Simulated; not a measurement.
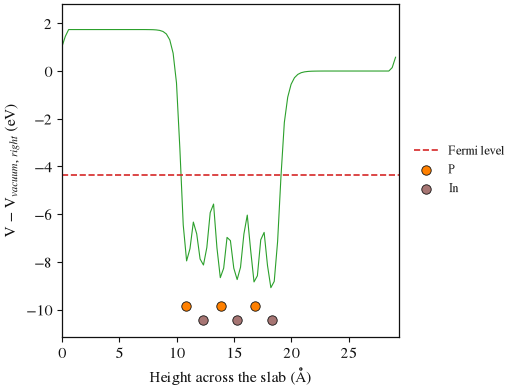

Plane-averaged electrostatic potential energy of an electron across the slab; circles at the bottom mark the heights of the atoms.

System: InP (slab), 6 atoms in the cell.

```xyz
6
Lattice="4.2144 0.0000 0.0000 0.0000 4.2144 0.0000 0.0000 0.0000 29.3628" Properties=species:S:1:pos:R:3 pbc="T T T"
P    -1.0457    2.1072    7.9025
In    1.0619    2.1072    9.3390
P     1.0623    0.0000   10.9060
In   -1.0444    0.0000   12.3404
P    -1.0424    2.1072   13.8836
In    1.0643    2.1072   15.3944
```

DFT PBE, scalar-relativistic, plane waves, PAW, no spin polarisation, 8×8×1 k mesh, 420 eV cutoff.

**Read off the work function of each face.**

The work function is 4.37 eV at the right face and 6.11 eV at the left.

**Do the two faces differ, and what does that say about the slab's dipole?**

The vacuum level is 1.74 eV higher at the left than at the right, so the slab carries a dipole along its normal; the ramp in the vacuum, at or near the edge of the plot, is the dipole correction that keeps each side flat.

**How thick are slab and vacuum?**

The outermost atoms are 7.5 Å apart, which leaves 21.9 Å of vacuum in a cell 29.4 Å high.

Cost: the PBE single point behind this (6 atoms in its input) took 26 s of wall time on 4 threads of Intel Xeon at 2.5 GHz (Skylake/Cascade Lake), with a peak memory of 0.91 GiB. The command was `dft run input.yaml --threads 4 --pin off --max-ram 10240MiB --backend cpu --events-out ev --progress --plain --runs-dir out`. The host was shared, so the time is rough. The program was a development build.
